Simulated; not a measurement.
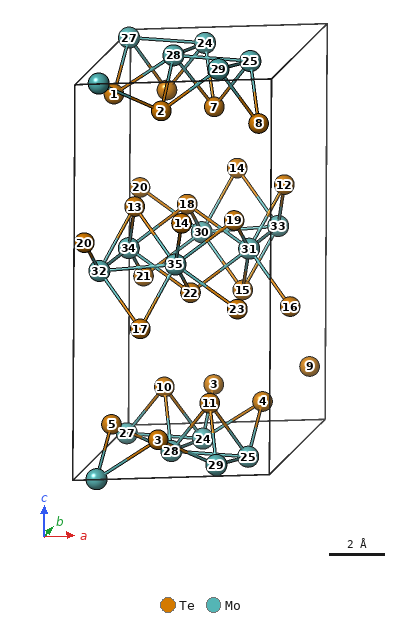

*The input geometry (ball-and-stick view of the cell of the calculation, seen slightly off an axis; atoms are numbered from 1 in the order of the input). An atom can appear more than once, as a periodic image.*

Near neighbours in the periodic cell (some may lie outside the picture): Te has 3 Mo at 2.64 to 2.90 Å; Mo has 2 Mo at 2.81 to 2.89 Å and 5 Te at 2.64 to 2.81 Å; Mo has 2 Mo at 2.81 to 2.89 Å and 6 Te at 2.68 to 2.90 Å.

## Mo₁₂Te₂₃ (charge +1): single-point calculation (part 1 of 2)

System: Mo₁₂Te₂₃ (defect cell, 35 atoms in the cell, total charge +1).
Method: DFT PBE, scalar-relativistic, plane waves, PAW, spin-polarised.

The structure derives from a Materials Project entry. Figures and captions count atoms from 1; the log counts them from 0 in places.

**Input file**
```yaml
crystal:
  lattice:
    - [-6.34645, 3.494216, 0.0]
    - [-6.346449, -6.988432, 0.0]
    - [-0.549025, 0.0, 14.856159]
  atoms:
    - { symbol: Te, position: [0.0489609634, 0.5315274436, 0.9013500969], spin: 0.2 }
    - { symbol: Te, position: [0.3890383566, 0.1811735053, 0.9027817837], spin: 0.2 }
    - { symbol: Te, position: [0.4398190831, 0.9752305787, 0.0997304308], spin: 0.2 }
    - { symbol: Te, position: [0.7821301, 0.6430763281, 0.09813369], spin: 0.2 }
    - { symbol: Te, position: [0.1090167893, 0.3067244559, 0.0970346595] }
    - { symbol: Te, position: [0.2270234267, 0.856284407, 0.863736818] }
    - { symbol: Te, position: [0.5590227739, 0.5347420229, 0.8612534311] }
    - { symbol: Te, position: [0.8808474413, 0.193261301, 0.862130846] }
    - { symbol: Te, position: [0.9291957919, 0.9668279091, 0.1393055931] }
    - { symbol: Te, position: [0.28424075, 0.6360709704, 0.1432473445] }
    - { symbol: Te, position: [0.6069832825, 0.31065399, 0.1427509203] }
    - { symbol: Te, position: [0.8745776328, 0.687047415, 0.6387452109] }
    - { symbol: Te, position: [0.2077748351, 0.3532297895, 0.6396529893] }
    - { symbol: Te, position: [0.540572329, 0.020075273, 0.6388600983] }
    - { symbol: Te, position: [0.629675089, 0.8149562293, 0.3582748997] }
    - { symbol: Te, position: [0.9650800374, 0.481906787, 0.3578858815] }
    - { symbol: Te, position: [0.297341971, 0.1489553883, 0.3578411554] }
    - { symbol: Te, position: [0.3804334813, 0.6884911644, 0.596553163] }
    - { symbol: Te, position: [0.7135976023, 0.3552519762, 0.5968015884] }
    - { symbol: Te, position: [0.0462457885, 0.0214122614, 0.5970064191] }
    - { symbol: Te, position: [0.12504973, 0.8136417853, 0.4008076625] }
    - { symbol: Te, position: [0.4583906822, 0.4806732166, 0.4005614186] }
    - { symbol: Te, position: [0.7912983904, 0.1471821311, 0.4007662274] }
    - { symbol: Mo, position: [0.4563048516, 0.7254552889, 0.9975558736], spin: 0.2 }
    - { symbol: Mo, position: [0.7807069501, 0.3939868946, 0.9933591778] }
    - { symbol: Mo, position: [0.1056398546, 0.0536016058, 0.9938964755] }
    - { symbol: Mo, position: [0.0603548403, 0.7582216637, 0.0122341001], spin: 0.2 }
    - { symbol: Mo, position: [0.3768625445, 0.4391769816, 0.0073914273] }
    - { symbol: Mo, position: [0.6963854687, 0.1189084308, 0.012405247], spin: 0.2 }
    - { symbol: Mo, position: [0.3839804609, 0.9420127731, 0.4901800796] }
    - { symbol: Mo, position: [0.7201260182, 0.6062688449, 0.490313103] }
    - { symbol: Mo, position: [0.0525812805, 0.2737273828, 0.4903008731] }
    - { symbol: Mo, position: [0.7857480864, 0.8951378584, 0.5064414518] }
    - { symbol: Mo, position: [0.1207233803, 0.5603056444, 0.5069939822] }
    - { symbol: Mo, position: [0.4517849037, 0.2289776218, 0.5070991738] }
magnetization:
  spin_polarized: true
total_charge: 1
basis:
  ecutwfc: 420
  fft_grid_basis: typed
kpoints:
  mp_grid: { grid: [2, 1, 1] }
hamiltonian:
  xc: pbe
  pseudopotentials: { kind: paw }
scf:
  occupations: { method: gaussian, width: 0.05 }
output:
  forces: true
  stress: false
  eigenvalues: true
  bader: true
  write_density: true
  volumetric_format: npy
  populations: true
```

Run on 8 threads of Arm Neoverse V2, 24 GiB of memory available, shared host.

Run as:
```bash
dft run input.yaml --threads 8 --pin off --max-ram 16384MiB --backend cpu --events-out ev --progress --plain --runs-dir out
```

**Output**
```
Engine: dft, aarch64-unknown-linux-gnu
Pseudopotentials: kind: paw
Pseudopotential: Te, paw, valence charge 16, recommended cutoff 420 eV (normal), Te.paw
Pseudopotential: Mo, paw, valence charge 14, recommended cutoff 420 eV (normal), Mo.paw
Functional definition: PBE
  parameter kappa = 0.804
  parameter beta = 0.06672455060314922
  exchange = pbe_x(kappa = kappa, mu = beta*pi^2/3)
  correlation = pbe_c(beta = beta)
Crystal: 35 atoms, lattice volume = 988.345 Å³
Basis set: ecut = 420 eV, 19287 PW (Γ), exchange–correlation on 100×128×200 points (8 copies of the dense FFT grid, shifted against one another)
Bands: 322, of which v1, the nominal top of the filled ones, is band 268 counted from 1 (267 counted from 0)
Symmetry: 1 space group operations
Space group: P1 (ITA 1), of the structure as read, at distance tolerance 1.0e-4 Å
Magnetic group: BNS 1.1 (UNI 1), of the structure as read, at distance tolerance 1.0e-4 Å
k-points: 2
Non-local potential: Te, projectors of the file, l = 0: 2, l = 1: 2, l = 2: 2, l = 3: 2
Non-local potential: Mo, projectors of the file, l = 0: 3, l = 1: 2, l = 2: 2, l = 3: 1
PAW form: soft (Blöchl's): semilocal exchange-correlation on the pseudo side does not see the compensation charge
PAW one-centre angular grid: Te, 590 points (default); XC on 64 Gauss nodes
PAW one-centre angular grid: Mo, 590 points (default); XC on 64 Gauss nodes
Starting moments: Σ|m| = 1.4 μB on 7 of 35 sites
Initial wavefunctions: pseudopotential atomic-orbital guess
Functional: x = pbe(κ = 0.804, μ = 0.2195149727645171), c = pbe(β = 0.06672455060314922)
SCF iter   1: F=—  HF=-220037.986172 eV  |F-HF|=—  |Δ(HF+E_count)|=         —  Δρ=2.23e-2 (↑2.23e-2 ↓2.15e-2)  dr2=2.60e1  dr2_m=3.48e-2  M=0.001 μB ∫|m|=0.203 μB  β_m=0.30  ethr=3.10e-3  ⟨swp⟩=6.0  Hψ=4600  notcnv=0  defer=21
Mixer restart at iter 1: flushing history
preconditioner: auto → Resta (q_TF=auto, 2.463 Å⁻¹)  ε∞=6.7  [insulator: Δε(μ)=0.214 eV  Ē_g=7.155 eV  σ=0.050 eV  W_gap=1.00  n_scr=246 (ndim 8)  ℏωp=17.1 eV  f_vac=0.072  D(μ)=0.16/eV (n_scr^D=0)  ε∞_Penn≈6.7]
spin=Collinear: Resta preconditioning applied to the charge; magnetization (m = ρ↑ − ρ↓) channel mixes plain (no charge-response kernel on spin).
SCF iter   2: F=—  HF=-220033.594715 eV  |F-HF|=—  |Δ(HF+E_count)|=    4.39e0  Δρ=1.43e-2 (↑1.43e-2 ↓1.39e-2)  dr2=1.34e1  dr2_m=1.58e-2  M=0.052 μB ∫|m|=0.194 μB  β_m=0.53  ethr=3.10e-3  ⟨swp⟩=2.0  Hψ=1582  notcnv=0  defer=188
SCF iter   3: F=—  HF=-220030.433719 eV  |F-HF|=—  |Δ(HF+E_count)|=    3.16e0  Δρ=6.75e-3 (↑6.65e-3 ↓6.75e-3)  dr2=3.61e0  dr2_m=1.06e-3  M=0.099 μB ∫|m|=0.161 μB  β_m=0.53  ethr=2.50e-3  ⟨swp⟩=2.0  Hψ=1642  notcnv=0  defer=188
SCF iter   4: F=—  HF=-220030.057382 eV  |F-HF|=—  |Δ(HF+E_count)|=   3.76e-1  Δρ=2.38e-3 (↑2.38e-3 ↓2.35e-3)  dr2=6.95e-1  dr2_m=1.51e-4  M=0.057 μB ∫|m|=0.110 μB  β_m=0.54  ethr=6.74e-4  ⟨swp⟩=2.5  Hψ=1598  notcnv=0  defer=188
SCF iter   5: F=—  HF=-220030.033184 eV  |F-HF|=—  |Δ(HF+E_count)|=   2.42e-2  Δρ=1.43e-3 (↑1.43e-3 ↓1.38e-3)  dr2=2.70e-1  dr2_m=1.12e-4  M=0.121 μB ∫|m|=0.158 μB  β_m=0.55  ethr=1.30e-4  ⟨swp⟩=2.5  Hψ=1485  notcnv=0  defer=188
SCF iter   6: F=—  HF=-220030.026314 eV  |F-HF|=—  |Δ(HF+E_count)|=   6.87e-3  Δρ=7.50e-4 (↑7.27e-4 ↓7.50e-4)  dr2=7.86e-2  dr2_m=2.49e-5  M=0.107 μB ∫|m|=0.144 μB  β_m=0.65  ethr=5.04e-5  ⟨swp⟩=2.0  Hψ=1384  notcnv=0  defer=188
SCF iter   7: F=—  HF=-220030.033500 eV  |F-HF|=—  |Δ(HF+E_count)|=   7.19e-3  Δρ=6.04e-4 (↑6.04e-4 ↓5.87e-4)  dr2=3.98e-2  dr2_m=1.13e-4  M=0.160 μB ∫|m|=0.201 μB  β_m=0.58  ethr=1.47e-5  ⟨swp⟩=1.5  Hψ=1292  notcnv=0  defer=188
SCF iter   8: F=—  HF=-220030.033627 eV  |F-HF|=—  |Δ(HF+E_count)|=   1.27e-4  Δρ=2.63e-4 (↑2.63e-4 ↓2.58e-4)  dr2=6.60e-3  dr2_m=1.01e-4  M=0.175 μB ∫|m|=0.221 μB  β_m=0.62  ethr=7.43e-6  ⟨swp⟩=2.0  Hψ=1424  notcnv=0  defer=188
SCF iter   9: F=—  HF=-220030.036283 eV  |F-HF|=—  |Δ(HF+E_count)|=   2.66e-3  Δρ=1.85e-4 (↑1.85e-4 ↓1.48e-4)  dr2=1.47e-3  dr2_m=1.47e-4  M=0.220 μB ∫|m|=0.278 μB  β_m=0.77  ethr=1.23e-6  ⟨swp⟩=2.0  Hψ=1610  notcnv=0  defer=188
SCF iter  10: F=—  HF=-220030.037692 eV  |F-HF|=—  |Δ(HF+E_count)|=   1.41e-3  Δρ=1.83e-4 (↑1.64e-4 ↓1.83e-4)  dr2=2.10e-3  dr2_m=1.24e-4  M=0.264 μB ∫|m|=0.338 μB  β_m=0.69  ethr=2.75e-7  ⟨swp⟩=2.2  Hψ=1842  notcnv=0  defer=188
SCF iter  11: F=—  HF=-220030.038060 eV  |F-HF|=—  |Δ(HF+E_count)|=   3.68e-4  Δρ=1.28e-4 (↑1.21e-4 ↓1.28e-4)  dr2=8.90e-4  dr2_m=8.17e-5  M=0.292 μB ∫|m|=0.380 μB  β_m=0.69  ethr=2.75e-7  ⟨swp⟩=2.0  Hψ=1757  notcnv=0  defer=188
SCF iter  12: F=—  HF=-220030.038207 eV  |F-HF|=—  |Δ(HF+E_count)|=   1.47e-4  Δρ=9.48e-5 (↑9.48e-5 ↓9.08e-5)  dr2=2.87e-4  dr2_m=5.90e-5  M=0.311 μB ∫|m|=0.408 μB  β_m=0.78  ethr=1.66e-7  ⟨swp⟩=2.0  Hψ=1711  notcnv=0  defer=188
SCF iter  13: F=—  HF=-220030.038329 eV  |F-HF|=—  |Δ(HF+E_count)|=   1.22e-4  Δρ=7.81e-5 (↑7.81e-5 ↓4.82e-5)  dr2=4.21e-4  dr2_m=2.31e-5  M=0.331 μB ∫|m|=0.442 μB  β_m=0.73  ethr=5.37e-8  ⟨swp⟩=2.2  Hψ=2352  notcnv=0  defer=188
SCF iter  14: F=—  HF=-220030.038334 eV  |F-HF|=—  |Δ(HF+E_count)|=   5.00e-6  Δρ=2.51e-5 (↑2.34e-5 ↓2.51e-5)  dr2=6.05e-5  dr2_m=6.78e-7  M=0.338 μB ∫|m|=0.461 μB  β_m=0.69  ethr=5.37e-8  ⟨swp⟩=2.2  Hψ=2349  notcnv=0  defer=188
SCF iter  15: F=—  HF=-220030.038338 eV  |F-HF|=—  |Δ(HF+E_count)|=   4.09e-6  Δρ=1.41e-5 (↑1.29e-5 ↓1.41e-5)  dr2=1.75e-5  dr2_m=4.32e-7  M=0.339 μB ∫|m|=0.461 μB  β_m=0.65  ethr=1.13e-8  ⟨swp⟩=2.0  Hψ=1383  notcnv=0  defer=188
SCF iter  16: F=—  HF=-220030.038341 eV  |F-HF|=—  |Δ(HF+E_count)|=   2.39e-6  Δρ=9.88e-6 (↑9.88e-6 ↓8.05e-6)  dr2=9.82e-6  dr2_m=1.05e-7  M=0.338 μB ∫|m|=0.462 μB  β_m=0.63  ethr=3.27e-9  ⟨swp⟩=2.0  Hψ=1429  notcnv=0  defer=188
SCF iter  17: F=—  HF=-220030.038342 eV  |F-HF|=—  |Δ(HF+E_count)|=   1.13e-6  Δρ=5.12e-6 (↑5.12e-6 ↓4.13e-6)  dr2=1.76e-6  dr2_m=6.34e-8  M=0.339 μB ∫|m|=0.463 μB  β_m=0.81  ethr=1.83e-9  ⟨swp⟩=1.5  Hψ=1290  notcnv=0  defer=188
SCF iter  18: F=—  HF=-220030.038343 eV  |F-HF|=—  |Δ(HF+E_count)|=   6.89e-7  Δρ=4.00e-6 (↑3.72e-6 ↓4.00e-6)  dr2=1.46e-6  dr2_m=2.18e-8  M=0.339 μB ∫|m|=0.464 μB  β_m=0.69  ethr=3.29e-10  ⟨swp⟩=2.0  Hψ=1767  notcnv=0  defer=188
SCF iter  19: F=—  HF=-220030.038343 eV  |F-HF|=—  |Δ(HF+E_count)|=   2.18e-8  Δρ=2.22e-6 (↑2.22e-6 ↓2.08e-6)  dr2=5.29e-7  dr2_m=1.45e-9  M=0.339 μB ∫|m|=0.464 μB  β_m=0.55  ethr=2.73e-10  ⟨swp⟩=2.0  Hψ=1451  notcnv=0  defer=188
SCF iter  20: F=—  HF=-220030.038343 eV  |F-HF|=—  |Δ(HF+E_count)|=   1.59e-8  Δρ=7.58e-7 (↑6.16e-7 ↓7.58e-7)  dr2=3.51e-8  dr2_m=1.03e-9  M=0.340 μB ∫|m|=0.464 μB  β_m=0.62  ethr=9.89e-11  ⟨swp⟩=2.0  Hψ=1362  notcnv=0  defer=188
SCF iter  21: F=—  HF=-220030.038343 eV  |F-HF|=—  |Δ(HF+E_count)|=   3.74e-8  Δρ=7.19e-7 (↑6.28e-7 ↓7.19e-7)  dr2=5.45e-8  dr2_m=3.65e-10  M=0.340 μB ∫|m|=0.465 μB  β_m=0.62  ethr=6.57e-12  ⟨swp⟩=2.0  Hψ=1655  notcnv=0  defer=188
SCF iter  22: F=-220030.038343 eV  HF=-220030.038343 eV  |F-HF|=4.63e-9  |Δ(HF+E_count)|=   6.64e-9  Δρ=3.29e-7 (↑3.22e-7 ↓3.29e-7)  dr2=1.17e-8  dr2_m=1.48e-10  M=0.340 μB ∫|m|=0.465 μB  ethr=6.57e-12  ⟨swp⟩=10.5  Hψ=5926  notcnv=0
SCF 1 converged in 22 iterations: F = -220030.038343 eV  dr2 = 1.17e-8
  greatest PAW one-centre occupation: 0.998 electrons in one spin orbital (limit 2), on the Mo atom at site 23 (counted from 0), in its partial waves of l = 0
```

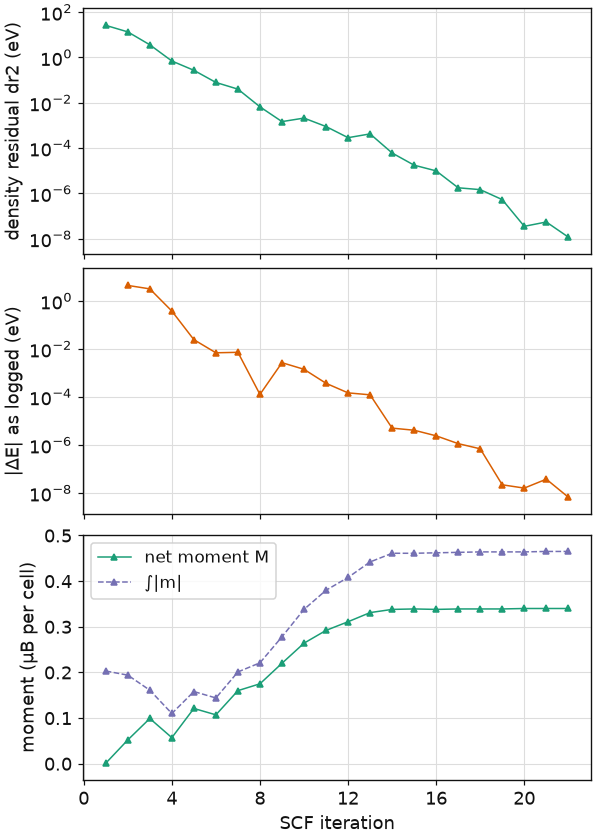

*Convergence of the self-consistent field: density residual dr2, size of the energy change and magnetic moment against the SCF iteration.*

The residual falls almost steadily, with no more than small rises. The net moment goes from 0.0 to 0.3 μB per cell.

```
SCF converged after 22 iterations
Magnetization: 0.3396 μB (267.6698 up, 267.3302 down)
Absolute magnetization: 0.4684 μB (∫|ρ↑−ρ↓|, with the PAW one-centre terms)
Spin contamination: 0.0183 ħ² per cell (⟨S²⟩ above its minimum at these occupations)
Per-site moments (μB) at R_I (Å): [(-0.0031392096213098816, 1.1349166048738328), (0.0015548979977704496, 1.13266411909565), (0.012093053564364107, 1.1598218827720645), (0.008103184850164967, 1.1413555052533917), (-0.0005623246959474477, 1.1650505885869844), (-0.004017719451309524, 1.1142386865196727), (0.0011664188804382319, 1.113506402507661), (0.005303420917270165, 1.1152800712392117), (0.007437560947053135, 1.1066132127114088), (-0.0013486978181162775, 1.0897769064179528), (8.493726806590966e-5, 1.0913831755368784), (0.0004055572570269402, 1.1177043821158663), (-3.504246722050107e-5, 1.1154226257567175), (-2.397244714741258e-5, 1.1174785062545318), (0.0008711319082143092, 1.117877753375223), (0.0006598813275088227, 1.1164906394595195), (0.0004339465311273075, 1.1168063892039175), (-7.64515041425961e-6, 1.1716096402167029), (-0.00036169861110576, 1.165587408383399), (-0.00011049441713725715, 1.168765707672825), (-0.0006115670419822761, 1.169186128628257), (0.0003893093069056525, 1.1673789231403968), (0.0012412567895399244, 1.1656693407712677), (0.0762952641057767, 1.105266971917169), (0.001761353905522734, 1.113506402507661), (-0.0070535580417851905, 1.1066132127114088), (0.06624317667671482, 1.0897769064179528), (0.004631103092122618, 1.126557262116481), (0.03865380062611479, 1.0913831755368784), (0.002073260336039775, 1.118052724499728), (0.0016481637280700671, 1.1164906394595195), (0.003453019796224555, 1.1168063892039175), (0.0003677692713702625, 1.1174785062545318), (-0.0007694686095304021, 1.1182329081017675), (0.0012841629945547393, 1.1154226257567175)]
Free energy (F): -220030.038343 eV
Harris-Foulkes:  -220030.038343 eV  (|F-HF|=4.63e-9)
Internal energy: -220030.017777 eV  (E = F + TS)
E sigma→0 (E₀):  -220030.028060 eV
Entropy (-TS):   -0.020566 eV (-0.588 meV/atom)
Fermi energy:    10.621317 eV
--- Per-component energies (eV) ---
  E_band       = -7733.476777
  E_kinetic    = 9428.878201
  E_local      = -54208.798947  (includes V_loc(G=0)·N_el)
  E_nonlocal   = -5413.322275
  E_hartree    = 29031.112751
  E_xc         = -5046.856913
  E_vxc        = -5125.514713  (∫ρ·V_xc dr)
  E_paw        = -145656.379350  (= ΣΔE_a)
  E_vpaw       = -10476.944769  (= ΣTr[D̂ρ^β])
  E_aug_tail   = -0.003714  (compensation charges beyond the density's cutoff)
  E_ewald      = -48164.647531
  E_smearing   = -0.020566  (= −TS)
  E_closure    = 0.000000  (closes the sum)
  E_deformation_potential = 16.108653  (in the stress; not in F)
  Σ components = -220030.038343   (vs F -220030.038343, Δ=0.00e0)
--- Forces (eV/Å), atoms counted from 1 ---
  atom   1  Te     0.01669361     0.02501774     0.00112186
  atom   2  Te     0.00833681    -0.03949208     0.09849633
  atom   3  Te    -0.03251674     0.01034868    -0.21669465
  atom   4  Te     0.02742484     0.12228244    -0.03681827
  atom   5  Te     0.02484486    -0.00213595     0.00012930
  atom   6  Te    -0.00797184    -0.00648601    -0.05763434
  atom   7  Te     0.00881897    -0.02164721    -0.01173185
  atom   8  Te     0.01792450     0.02558005    -0.01792519
  atom   9  Te     0.05621050     0.07233692     0.00105379
  atom  10  Te     0.02213807     0.05758885     0.04635473
  atom  11  Te    -0.04208418    -0.01427427     0.01532515
  atom  12  Te    -0.08092138     0.00424517     0.05622548
  atom  13  Te    -0.06294210    -0.00707933     0.05003012
  atom  14  Te    -0.07310174     0.00087136     0.05245300
  atom  15  Te     0.06561545     0.00386667    -0.05433993
  atom  16  Te     0.06488324     0.00293548    -0.03743761
  atom  17  Te     0.06040766     0.00017625    -0.04398841
  atom  18  Te     0.08030570    -0.00807338     0.04356923
  atom  19  Te     0.07374585     0.00660455     0.04858962
  atom  20  Te     0.06467816    -0.00613533     0.04538719
  atom  21  Te    -0.06280301     0.00079717    -0.04796647
  atom  22  Te    -0.05038348     0.01085146    -0.02359609
  atom  23  Te    -0.07647775     0.01098024    -0.03354463
  atom  24  Mo     0.19173790    -0.02169701     0.06616560
  atom  25  Mo     0.00988615    -0.00268463     0.00768704
  atom  26  Mo    -0.11516649    -0.07066303    -0.03257384
  atom  27  Mo    -0.17420437    -0.00247778     0.05675863
  atom  28  Mo    -0.04732411     0.06000845    -0.01302460
  atom  29  Mo     0.03379376    -0.19300431     0.12053134
  atom  30  Mo    -0.02089227     0.06442551    -0.06114435
  atom  31  Mo    -0.01915851    -0.04254320    -0.09119649
  atom  32  Mo    -0.00534430    -0.01709328    -0.05355755
  atom  33  Mo     0.02915428     0.00072837     0.04844580
  atom  34  Mo     0.00197165    -0.04052047     0.04683499
  atom  35  Mo     0.01274213     0.01636484     0.02802194
  max |Σ_I F_I| component: 2.18e-5 eV/Å
--- Band table (eV) ---
```

The run behind this (35 atoms in its input) took 73 s (wall time) on 8 threads of Arm Neoverse V2. The machine was shared, and the program was a development build.
